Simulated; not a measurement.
Given this structure:

```
Sb Au
1.0
     6.94813    0.00000    0.00000
     0.00000    6.94813    0.00000
     0.00000    0.00000    6.94813
Sb Au
8 4
Direct
  0.25000 0.75000 0.75000
  0.25000 0.25000 0.75000
  0.25000 0.25000 0.25000
  0.25000 0.75000 0.25000
  0.75000 0.75000 0.25000
  0.75000 0.25000 0.25000
  0.75000 0.25000 0.75000
  0.75000 0.75000 0.75000
  0.00000 0.00000 0.00000
  0.00000 0.50000 0.50000
  0.50000 0.00000 0.50000
  0.50000 0.50000 0.00000
```

Question: Work out the structure from the coordinates.

Answer: The stoichiometry is Sb₂Au. It belongs to space group Fm-3m (No. 225) and has a face-centred cubic lattice. The structure type is antifluorite. The cell has 12 atoms, namely 8 Sb, 4 Au. The neighbours of Sb are four Au in a tetrahedral arrangement at 3.01 Å. Au is coordinated by eight Sb in a cubic arrangement at 3.01 Å. The bonds build a three-dimensional framework.

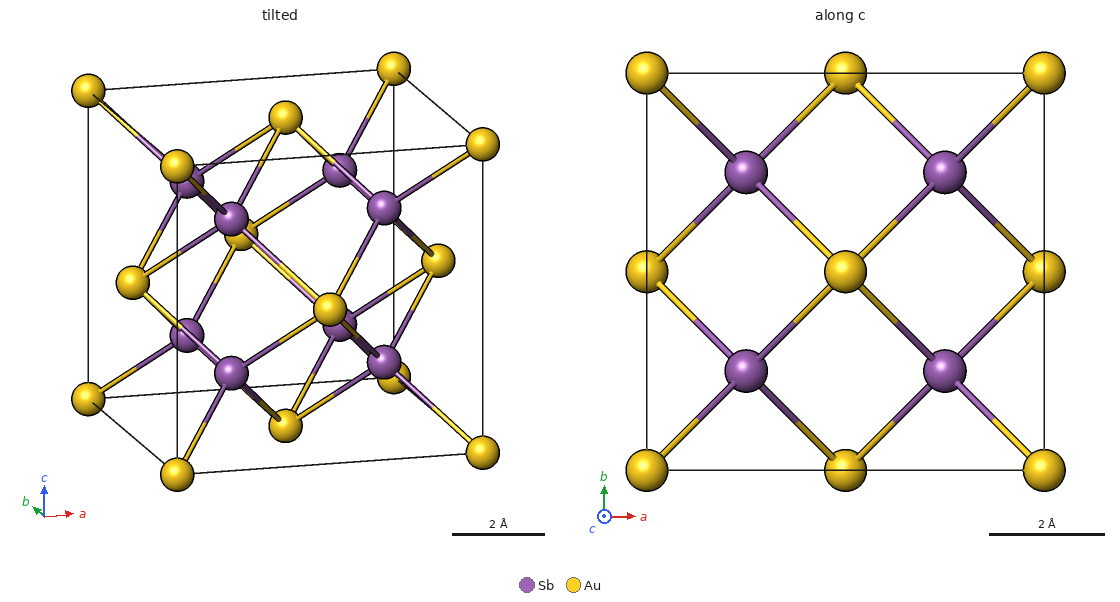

Structure drawing (ball-and-stick), viewed slightly off an axis and along the c axis. The frame is the conventional unit cell; atoms at its boundary are shown with their periodic copies. Colours: antimony purple, gold yellow.

The initial geometry was a structure as deposited in the Crystallography Open Database. The cell was then strained or its atoms displaced on purpose. It was set up as input for a calculation with the program.

Run time: the PBEsol single point behind this (3 atoms in its input) was stopped at its time limit after 13 s of wall time on one thread (processor not recorded). Launch command: `dft run input.yaml --threads 1 --pin off --max-ram 1331MiB --backend cpu --events-out ev --progress --plain --runs-dir out`. The program was a development build.
